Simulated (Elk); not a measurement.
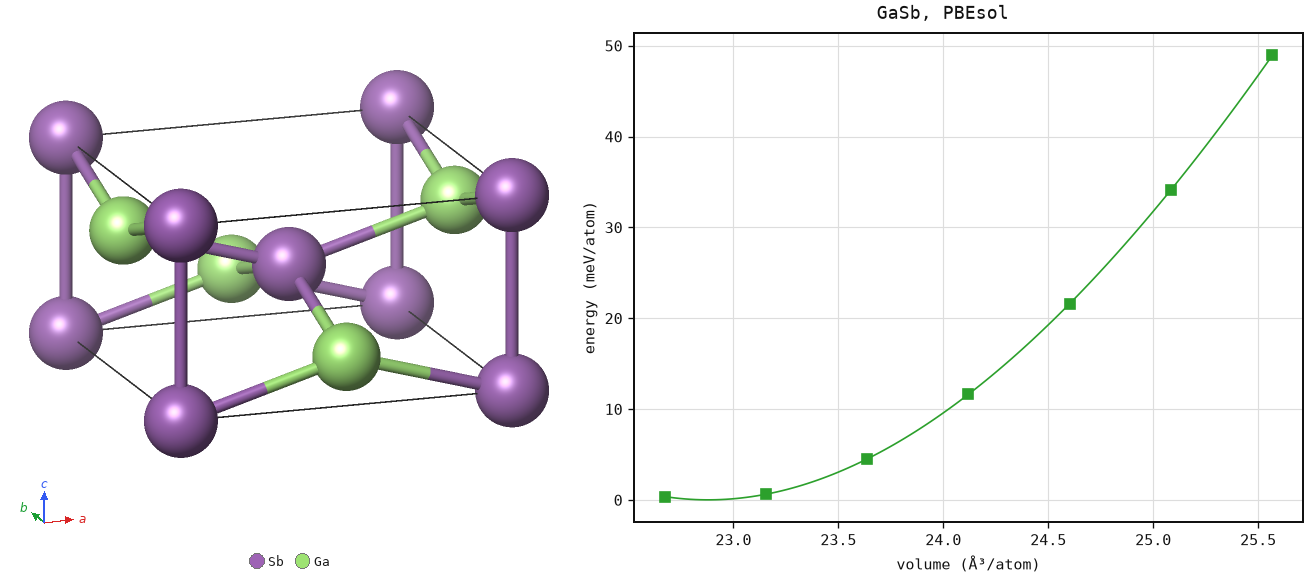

Plotted: energy against volume for GaSb, space group I-4m2 (No. 119). The conventional cell is drawn beside the plot.

Cell as given: a = 4.206 Å, b = 4.206 Å, c = 4.206 Å, α = 98.22°, β = 98.22°, γ = 135.56°; 2 atoms.

Computed with Elk 11.2.3 (patched build): all-electron LAPW DFT, no spin polarisation; energies at scaled volumes of the given cell, shape and fractions fixed, counted from the fit's minimum, third-order Birch-Murnaghan fit. Level: PBEsol.

k mesh 10×10×10; occupations Fermi–Dirac; smearing width 0.05 eV; potentials APW+lo converged; program settings rgkmax 10.

Give the values behind the plot as a table.

```csv
volume (Å³/atom),energy (meV/atom)
22.67,0.36
23.15,0.63
23.64,4.51
24.12,11.63
24.60,21.61
25.08,34.15
25.57,48.93
```

Caveats: the atomic fractions, and in a volume scan the shape, are frozen while scaling, which makes layered, chain and framework solids too stiff.

Time and hardware: a run of the PBEsol equation of state behind this (2 atoms in its input) took 59 min of wall time on 2 threads of Arm Neoverse V1. The command was `OMP_NUM_THREADS=2 elk`. The host was shared, so the time is rough.
